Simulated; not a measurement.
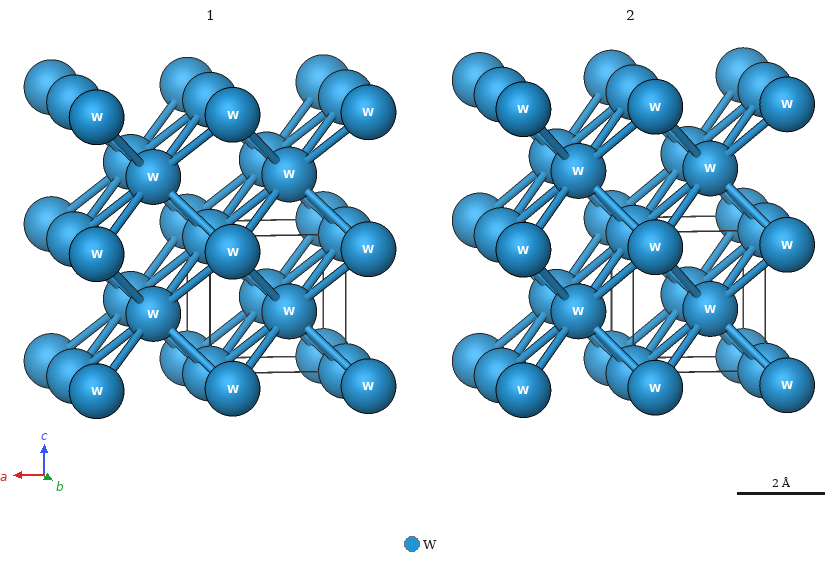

Two geometries of crystalline W (set up in Im-3m): one is the relaxed structure, the other was perturbed away from it. The picture is a ball-and-stick view of the cell of the calculation, repeated 2 × 2 × 2 with one cell outlined, seen from a free direction.

Method: DFT r2SCAN, scalar-relativistic, plane waves, PAW. Set-up: plane-wave cutoff 500 eV; k-point mesh 16 × 16 × 16; occupations gaussian; smearing width 0.1 eV; no spin polarisation.

Question: Which is the distorted one, and what does the distortion cost?

Answer: Structure 2 is the perturbed one. Biaxial strain in the a–b plane, −3.0 %, is applied. The c axis and the atoms are relaxed. Cell: a = b 3.168 → 3.073 Å (−3.0 %), c 3.168 → 3.250 Å (+2.6 %). Volume −3.5 %. The atoms keep their places relative to the cell (all moves are under 0.005 Å). Among the bonded contacts that change: W–W 2.744 → 2.713 Å. The space group (tolerance 0.01 Å) goes from Im-3m (No. 229) to I4/mmm (No. 139). The energy rises by 54.8 meV per atom. The pressure goes from 0.2 to 12.9 GPa. The principal stresses (compression positive) are 0.0 GPa along c and 19.3 GPa across it.

Wall time of the runs with 2 atoms in the input, where recorded: r2SCAN single point, 8.4 s; r2SCAN cell relaxation, 1.9 min. They ran on one thread of Arm Neoverse V2. Each time covers all that its run computed. The hosts were shared, so the times are rough. The program was a development build.
